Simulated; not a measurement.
**Geometry relaxation, with input and output: In$_{18}$P$_{19}$ (charge +1) (part 3 of 3)**

Continued. System: In$_{18}$P$_{19}$ (defect cell, 37 atoms in the cell, total charge +1). Method: DFT PBE, scalar-relativistic, plane waves, PAW, no spin polarisation; cutoff 420 eV, 2×2×2 k-mesh, Gaussian smearing of 0.01 eV. The structure derives from a Materials Project entry. It belongs to a series of runs on one base structure; here: P interstitial, charge +1, atoms relaxed at the host's cell.

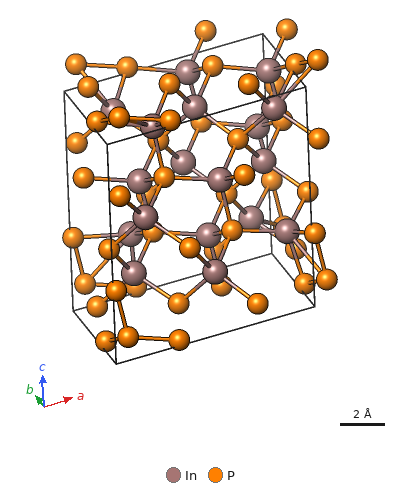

The geometry at step 3 of the log (ball-and-stick view of the cell of the calculation, seen slightly off an axis; bonded neighbours outside the cell are drawn too).

Trajectory as extended XYZ (Å, eV, eV/Å), 4 frames, from step=1 to step=4:
```
37
Lattice="6.3094 -3.6427 6.9051 0.0000 7.2855 6.9051 -6.3094 -3.6427 6.9051" Properties=species:S:1:pos:R:3:forces:R:3 step=1 energy=-115131.86566
In   -0.0053   -2.4293   10.3596    0.0091   0.0160   0.0819
In   -2.1082    1.2151   10.3585    0.0092  -0.0031   0.0698
In    4.0873   -2.3659   10.4563   -0.2170   0.0827   0.1877
In   -4.0972   -2.3643   10.4582    0.1815   0.0999   0.1858
In    2.0947    1.2136   10.3606    0.0031  -0.0037   0.0603
In    2.1536    1.2447   17.1822   -0.2043  -0.1159   0.0002
In   -0.0070    4.7292   10.4580    0.0019  -0.0944   0.0622
In   -0.0064   -2.4839   17.1843   -0.0004   0.1976   0.0745
In   -2.1542    1.2392   17.1857    0.1804  -0.0997   0.1393
In   -2.1275   -1.2252    6.8950   -0.0056   0.0234  -0.0002
In    2.0889   -1.2101   13.8427   -0.0430  -0.0050  -0.0634
In    2.1146   -1.2254    6.8931   -0.1308   0.1198   0.0658
In   -0.0111   -4.9055   13.6874    0.1631   0.5040  -0.0944
In   -0.0079    2.4504    6.8934    0.0076  -0.0256  -0.0099
In   -0.0066    2.4190   13.8436   -0.0136  -0.0569  -0.0712
In    4.1826    2.4525   13.6999   -0.0398  -0.1595  -0.3558
In   -2.1017   -1.2103   13.8401    0.0373   0.0074  -0.0721
In   -4.2266    2.4345   13.6807    0.2339  -0.1493  -0.2194
P    -0.0060   -2.4024   12.9418    0.0078  -0.2157   0.0904
P    -2.0852    1.2001   12.9409   -0.0741   0.0464   0.0336
P    -2.1210    1.2200    6.1013    0.0144  -0.0296  -0.0534
P     2.1059    1.2201    6.1018   -0.0190  -0.0105  -0.0420
P     2.0738    1.2011   12.9425    0.0139   0.0312   0.0146
P    -4.1882   -2.4221    5.9430    0.0636   0.0510   0.1093
P    -0.0064   -2.4418    6.1024    0.0009   0.0371  -0.0725
P    -0.0105    4.8333    5.9596   -0.1268   0.0389   0.0477
P     4.1743   -2.3877    5.9790   -0.0950  -0.2467  -0.2273
P    -2.0671   -1.1904    9.4742   -0.0533  -0.0256  -0.0207
P    -4.2114    2.4272    9.5036    0.0323  -0.0073  -0.0459
P     2.0574   -1.1899    9.4725    0.0293  -0.0329   0.0015
P    -0.0113    2.1782    2.5323    0.0671   0.1984  -0.0998
P    -0.0047    2.3840    9.4729   -0.0149   0.0566  -0.0115
P    -0.0052   -4.8569    9.5042    0.0169   0.0326  -0.0393
P    -1.9218   -1.0872    2.4822    0.0292  -0.1337   0.2347
P     4.1971    2.4262    9.5020   -0.0263  -0.0150  -0.0232
P     1.9125   -1.0903    2.4945    0.0006  -0.1378   0.1235
P     0.0073   -0.0012    1.6944   -0.0390   0.0251  -0.0609
37
Lattice="6.3094 -3.6427 6.9051 0.0000 7.2855 6.9051 -6.3094 -3.6427 6.9051" Properties=species:S:1:pos:R:3:forces:R:3 step=2 energy=-115131.90653
In   -0.0065   -2.4223   10.3766   -0.0065   0.0157  -0.0711
In   -2.1025    1.2112   10.3644    0.0235  -0.0108  -0.0546
In    4.0679   -2.3480   10.4762    0.1274  -0.0854  -0.1381
In   -4.0756   -2.3462   10.4881   -0.1286  -0.0900  -0.1454
In    2.0853    1.2093   10.3597   -0.0222  -0.0085  -0.0442
In    2.0922    1.2118   17.2089    0.0954   0.0640   0.0070
In   -0.0043    4.7016   10.4714   -0.0046   0.1603  -0.1099
In   -0.0037   -2.4102   17.2115   -0.0039  -0.1087  -0.0126
In   -2.0970    1.2071   17.1965   -0.0874   0.0699  -0.0186
In   -2.1196   -1.2161    6.9045   -0.0135  -0.0561  -0.0471
In    2.0855   -1.2177   13.8155    0.0560   0.0167   0.0390
In    2.1079   -1.2170    6.8982    0.0493  -0.0797  -0.0409
In   -0.0110   -4.8339   13.6612   -0.0269  -0.2640   0.2005
In   -0.0100    2.4478    6.8912   -0.0135   0.0399  -0.0154
In   -0.0121    2.4188   13.8105    0.0249   0.0839   0.0476
In    4.1629    2.4061   13.6635    0.1000   0.1014   0.2035
In   -2.0970   -1.2150   13.8160   -0.0441  -0.0108   0.0659
In   -4.1842    2.4096   13.6607   -0.1444   0.1132   0.2086
P    -0.0054   -2.4057   12.9454   -0.0206   0.1011  -0.0868
P    -2.0765    1.1889   12.9319    0.0117  -0.0120  -0.0267
P    -2.1167    1.2161    6.1014   -0.0113   0.0326   0.0348
P     2.1010    1.2211    6.1110    0.0280   0.0117   0.0177
P     2.0533    1.1877   12.9271   -0.0035  -0.0190  -0.0048
P    -4.1849   -2.4125    5.9837   -0.0556  -0.0516  -0.0699
P    -0.0067   -2.4310    6.0971   -0.0117  -0.0439   0.0559
P    -0.0139    4.8393    5.9812    0.0431   0.0117  -0.0518
P     4.1696   -2.4272    5.9619    0.0528   0.0491   0.0555
P    -2.0648   -1.1893    9.4770    0.0332   0.0092   0.0261
P    -4.1920    2.4203    9.4748   -0.0613   0.0333   0.0618
P     2.0498   -1.1914    9.4742   -0.0007   0.0061  -0.0009
P    -0.0008    2.2201    2.5207   -0.0234   0.0095  -0.0157
P    -0.0093    2.3801    9.4651    0.0065  -0.0284   0.0249
P    -0.0026   -4.8333    9.4723   -0.0077  -0.0724   0.0535
P    -1.9208   -1.1067    2.5116   -0.0083   0.0271  -0.0308
P     4.1801    2.4151    9.4775    0.0592   0.0263   0.0184
P     1.9107   -1.1024    2.5173    0.0260   0.0044  -0.0308
P     0.0031    0.0125    1.7190   -0.0370  -0.0462  -0.1047
37
Lattice="6.3094 -3.6427 6.9051 0.0000 7.2855 6.9051 -6.3094 -3.6427 6.9051" Properties=species:S:1:pos:R:3:forces:R:3 step=3 energy=-115131.93508
In   -0.0058   -2.4224   10.3664   -0.0007   0.0028  -0.0096
In   -2.1029    1.2115   10.3616    0.0042  -0.0010  -0.0048
In    4.0777   -2.3569   10.4651   -0.0021  -0.0084  -0.0061
In   -4.0871   -2.3551   10.4709   -0.0061  -0.0088  -0.0127
In    2.0885    1.2100   10.3596   -0.0029   0.0001  -0.0031
In    2.1112    1.2228   17.2039   -0.0122  -0.0052   0.0006
In   -0.0064    4.7154   10.4628   -0.0025   0.0209  -0.0152
In   -0.0052   -2.4352   17.2065   -0.0027   0.0053   0.0063
In   -2.1168    1.2191   17.2000    0.0038   0.0017   0.0138
In   -2.1256   -1.2224    6.8948    0.0015  -0.0086  -0.0149
In    2.0880   -1.2141   13.8259    0.0047   0.0084   0.0025
In    2.1114   -1.2229    6.8916   -0.0058  -0.0043  -0.0059
In   -0.0091   -4.8522   13.6780    0.0101   0.0149   0.0360
In   -0.0086    2.4505    6.8888   -0.0019  -0.0031  -0.0037
In   -0.0088    2.4210   13.8240    0.0067   0.0085   0.0034
In    4.1762    2.4201   13.6832    0.0108  -0.0004  -0.0045
In   -2.1001   -1.2126   13.8255   -0.0047   0.0009   0.0091
In   -4.1987    2.4194   13.6784    0.0052   0.0031   0.0197
P    -0.0063   -2.4047   12.9415   -0.0040   0.0108  -0.0183
P    -2.0819    1.1959   12.9365   -0.0005  -0.0027  -0.0070
P    -2.1179    1.2175    6.0984    0.0005   0.0076   0.0037
P     2.1033    1.2198    6.1025    0.0037   0.0027   0.0017
P     2.0641    1.1947   12.9342   -0.0048  -0.0051  -0.0008
P    -4.1918   -2.4187    5.9726    0.0013  -0.0024  -0.0074
P    -0.0078   -2.4357    6.0958   -0.0003  -0.0074   0.0125
P    -0.0106    4.8407    5.9758   -0.0046  -0.0055  -0.0138
P     4.1772   -2.4193    5.9702   -0.0069  -0.0102  -0.0111
P    -2.0681   -1.1909    9.4718    0.0057   0.0006   0.0076
P    -4.2007    2.4238    9.4881   -0.0071   0.0042   0.0039
P     2.0559   -1.1922    9.4699   -0.0012  -0.0001   0.0021
P    -0.0051    2.2100    2.5182    0.0039   0.0508  -0.0086
P    -0.0071    2.3837    9.4668    0.0003  -0.0074   0.0058
P    -0.0045   -4.8438    9.4868    0.0009  -0.0083   0.0037
P    -1.9222   -1.1038    2.5071   -0.0095  -0.0124   0.0320
P     4.1881    2.4213    9.4882    0.0083   0.0001  -0.0045
P     1.9086   -1.1017    2.5115    0.0333  -0.0239   0.0178
P     0.0001    0.0064    1.7017   -0.0242  -0.0184  -0.0304
37
Lattice="6.3094 -3.6427 6.9051 0.0000 7.2855 6.9051 -6.3094 -3.6427 6.9051" Properties=species:S:1:pos:R:3:forces:R:3 step=4 energy=-115131.93659
In   -0.0068   -2.4215   10.3582   -0.0002  -0.0003  -0.0006
In   -2.1037    1.2106   10.3577    0.0006   0.0005  -0.0002
In    4.0771   -2.3575   10.4621   -0.0022   0.0011   0.0040
In   -4.0905   -2.3574   10.4625    0.0027   0.0012   0.0039
In    2.0893    1.2103   10.3577    0.0012   0.0012   0.0002
In    2.1029    1.2180   17.2083   -0.0116  -0.0061   0.0043
In   -0.0066    4.7164   10.4616    0.0002  -0.0044   0.0040
In   -0.0067   -2.4344   17.2095   -0.0008   0.0111   0.0040
In   -2.1152    1.2174   17.2089    0.0104  -0.0062   0.0040
In   -2.1261   -1.2236    6.8875    0.0006  -0.0003  -0.0028
In    2.0881   -1.2101   13.8240    0.0003   0.0001   0.0008
In    2.1126   -1.2237    6.8872   -0.0015   0.0007  -0.0029
In   -0.0067   -4.8388   13.6876    0.0004  -0.0093   0.0029
In   -0.0067    2.4466    6.8872   -0.0003   0.0004  -0.0028
In   -0.0069    2.4199   13.8236    0.0000   0.0000   0.0010
In    4.1821    2.4182   13.6876    0.0093   0.0056   0.0027
In   -2.1013   -1.2098   13.8245   -0.0014  -0.0006   0.0008
In   -4.1959    2.4187   13.6873   -0.0094   0.0052   0.0037
P    -0.0068   -2.3969   12.9335    0.0005   0.0012   0.0000
P    -2.0815    1.1976   12.9331    0.0002   0.0004   0.0004
P    -2.1185    1.2189    6.0962    0.0012   0.0009   0.0006
P     2.1052    1.2191    6.0965   -0.0010  -0.0004   0.0011
P     2.0676    1.1975   12.9331    0.0003  -0.0001   0.0008
P    -4.1966   -2.4194    5.9757   -0.0032  -0.0016   0.0026
P    -0.0069   -2.4377    6.0956    0.0008  -0.0004   0.0022
P    -0.0069    4.8384    5.9768    0.0005   0.0023   0.0012
P     4.1832   -2.4197    5.9762    0.0032  -0.0018   0.0019
P    -2.0700   -1.1914    9.4664   -0.0003   0.0002  -0.0011
P    -4.2032    2.4229    9.4870    0.0009  -0.0005  -0.0009
P     2.0563   -1.1914    9.4662    0.0009  -0.0009  -0.0007
P    -0.0067    2.2230    2.5192    0.0004  -0.0137  -0.0068
P    -0.0070    2.3831    9.4661   -0.0007   0.0001  -0.0005
P    -0.0065   -4.8457    9.4867   -0.0001   0.0005  -0.0006
P    -1.9316   -1.1108    2.5185    0.0130   0.0069  -0.0072
P     4.1893    2.4225    9.4874    0.0002   0.0002  -0.0016
P     1.9188   -1.1109    2.5188   -0.0125   0.0066  -0.0073
P    -0.0059    0.0005    1.7086   -0.0021   0.0001  -0.0108
```

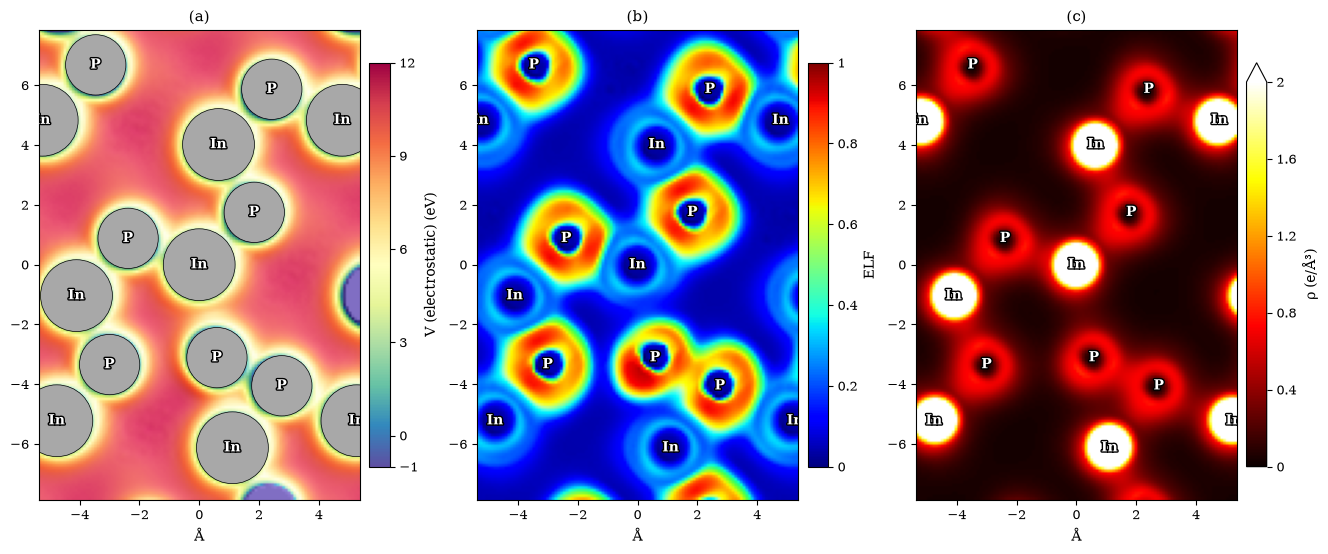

(a) electrostatic potential (local pseudopotential plus Hartree) felt by an electron; (b) electron localisation function; (c) valence pseudo-density on the (11̄0) plane of the calculation cell. Grey discs, where drawn, cover atomic cores. P–P (2.37 Å): ρ at the midpoint is about 0.56 e/Å³; the ELF peaks at about 0.85 between the atoms, which marks a covalent bond. In–P (2.54 Å): ρ at the midpoint is about 0.46 e/Å³; the ELF is about 0.55 at the midpoint. In–P (2.58 Å): the density is about 0.43 e/Å³ at the midpoint; the ELF is about 0.55 at the midpoint. In–P (2.65 Å): ρ at the midpoint is about 0.37 e/Å³; the ELF is about 0.50 at the midpoint. In–P (2.77 Å): the density is about 0.29 e/Å³ at the midpoint; the ELF peaks at about 0.85 in the valence shell of P, 0.9 Å from its nucleus, and drops to about 0.20 between the two atoms. Away from the nuclei the density in this plane falls to 0.008 e/Å³ at its lowest. Outside the cores the potential energy rises away from the atoms and is highest about 2.5 Å from the nearest atoms; outside the discs it spans about 11 eV, and its zero is arbitrary. The plotted fields are those of the smooth pseudo-waves, so they aren't physical inside the PAW spheres.

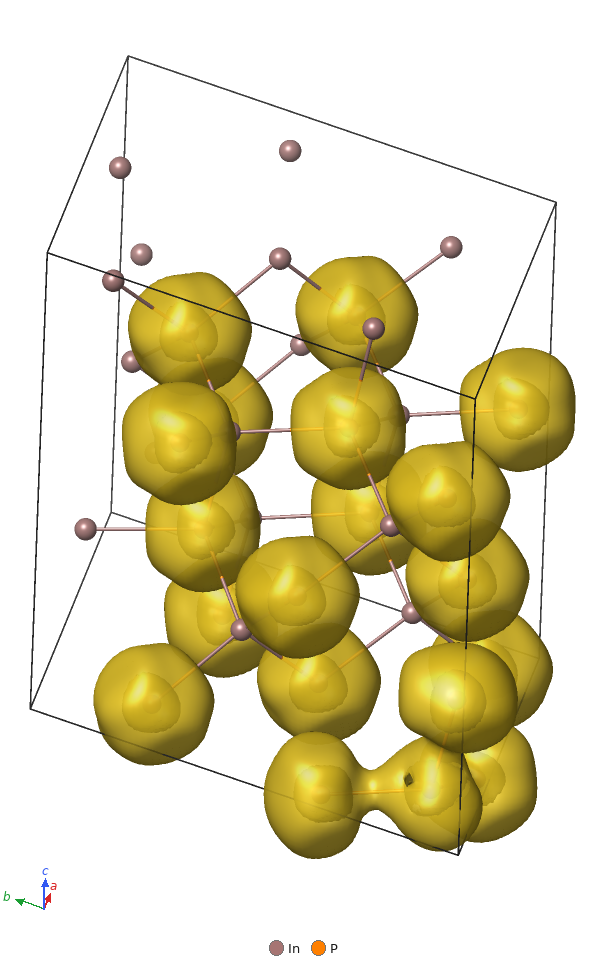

Isosurface of the ELF at 0.65 (yellow), seen at an oblique angle. Only the valence region is drawn (cores and ρ < 0.01 e/Å³ removed). Sticks mark near contacts. The outline is the calculation cell. Along the contacts the grid gives the following. In–P (2.54 Å): the ELF is about 0.55 at the midpoint.

This output came from the following input.

Input:
```yaml
crystal:
  lattice:
    - [6.3094134886, -3.6427415761, 6.9050500627]
    - [0.0, 7.2854831521, 6.9050500627]
    - [-6.3094134886, -3.6427415761, 6.9050500627]
  atoms:
    - { symbol: In, position: [0.610828361, 0.2778042602, 0.6116666842] }
    - { symbol: In, position: [0.2773857271, 0.6112312438, 0.611517775] }
    - { symbol: In, position: [0.9369184689, 0.2882713365, 0.2891075781] }
    - { symbol: In, position: [0.2883448093, 0.2885158123, 0.9377183379] }
    - { symbol: In, position: [0.6106178025, 0.6111978138, 0.2786202303] }
    - { symbol: In, position: [0.9431647808, 0.943347395, 0.6018414828] }
    - { symbol: In, position: [0.2879195778, 0.9376033816, 0.2890215699] }
    - { symbol: In, position: [0.9426922477, 0.6022579665, 0.9437026843] }
    - { symbol: In, position: [0.6022100757, 0.9430149703, 0.9436405691] }
    - { symbol: In, position: [0.220309172, 0.2207324515, 0.5574970954] }
    - { symbol: In, position: [0.8891442954, 0.5575056486, 0.5580665686] }
    - { symbol: In, position: [0.5563976467, 0.2206285483, 0.2212499453] }
    - { symbol: In, position: [0.8843004113, 0.2118587198, 0.8860674334] }
    - { symbol: In, position: [0.2200283753, 0.5569973964, 0.2212871024] }
    - { symbol: In, position: [0.5570894671, 0.8896350671, 0.5581333223] }
    - { symbol: In, position: [0.8805928353, 0.8857702234, 0.2176794251] }
    - { symbol: In, position: [0.5569364831, 0.5573661632, 0.8900352715] }
    - { symbol: In, position: [0.2140910296, 0.883193449, 0.8839711291] }
    - { symbol: P, position: [0.7341928215, 0.4049164956, 0.7351471558] }
    - { symbol: P, position: [0.4045587289, 0.7345248961, 0.7350410951] }
    - { symbol: P, position: [0.0706311908, 0.4061723742, 0.4067894267] }
    - { symbol: P, position: [0.4056164901, 0.4062026081, 0.0718496545] }
    - { symbol: P, position: [0.7341720242, 0.7346901743, 0.4054947142] }
    - { symbol: P, position: [0.0658071679, 0.0652588334, 0.7296133623] }
    - { symbol: P, position: [0.4057955152, 0.0711482467, 0.4068147223] }
    - { symbol: P, position: [0.0657220566, 0.7299669637, 0.0673870453] }
    - { symbol: P, position: [0.7286747665, 0.0701402907, 0.0670769801] }
    - { symbol: P, position: [0.3480087968, 0.3484286753, 0.6756379099] }
    - { symbol: P, position: [0.0139854521, 0.6808780057, 0.6814658692] }
    - { symbol: P, position: [0.6747563566, 0.3483888754, 0.3486750951] }
    - { symbol: P, position: [0.0216897492, 0.3215656504, 0.0234821277] }
    - { symbol: P, position: [0.3478468141, 0.6754486782, 0.3485861987] }
    - { symbol: P, position: [0.6806121436, 0.0143704983, 0.6814301727] }
    - { symbol: P, position: [0.0172701497, 0.0203369232, 0.3218636285] }
    - { symbol: P, position: [0.6803014228, 0.6807076861, 0.0150846808] }
    - { symbol: P, position: [0.3218625682, 0.0206488748, 0.0187509861] }
    - { symbol: P, position: [0.0824265757, 0.0816905843, 0.0812741583] }
  host:
    lattice:
      - [4.2062756591, 0.0, 0.0]
      - [-2.1031378295, 3.6427415761, 0.0]
      - [0.0, 0.0, 6.9050500627]
    atoms:
      - { symbol: In, position: [0.6666666667, 0.3333333333, 0.5001684392] }
      - { symbol: In, position: [0.3333333333, 0.6666666667, 0.0001684392] }
      - { symbol: P, position: [0.6666666667, 0.3333333333, 0.8748325608] }
      - { symbol: P, position: [0.3333333333, 0.6666666667, 0.3748325608] }
total_charge: 1
basis:
  ecutwfc: 420
  xc_grid: 2
kpoints:
  mp_grid: { grid: [2, 2, 2], shift: [0.5, 0.5, 0.5] }
hamiltonian:
  xc: pbe
scf:
  occupations: { method: gaussian, width: 0.01 }
output:
  forces: true
  stress: false
  eigenvalues: true
  charged_corrections:
    defect_position: [0.05952381, 0.05952381, 0.05952381]
    epsilon: [[13.8952, 0.0, 0.0], [0.0, 13.8952, 0.0], [0.0, 0.0, 14.9082]]
  write_density: true
  write_potential: true
  elf: true
  volumetric_format: npy
relax:
  adjacent_minimum: "off"
  f_tol: 0.025
  max_steps: 45
```

Command:
```bash
dft run input.yaml --threads 4 --pin off --max-ram 10240MiB --backend cpu --events-out ev --progress --plain --runs-dir out
```

Summary:

| quantity | value |
| --- | --- |
| outcome | converged |
| electrons treated | 328 |
| free energy | −115131.9366 eV |
| Fermi energy | 7.397 eV |
| gap on the k-point mesh | 0.48 eV |
| final volume | 952.22 Å³ |
| largest force (length of the vector) at the end | 0.016 eV/Å |
| hardware | 4 threads of Arm Neoverse V1, 24 GiB of memory available, shared host |
| wall time | 3.3 min (CPU time 13 min) |
| peak memory | 3.5 GiB |

Remarks:

The cell is charged and computed with a neutralising background, so its energy and pressure depend on the cell and aren't those of a real crystal.
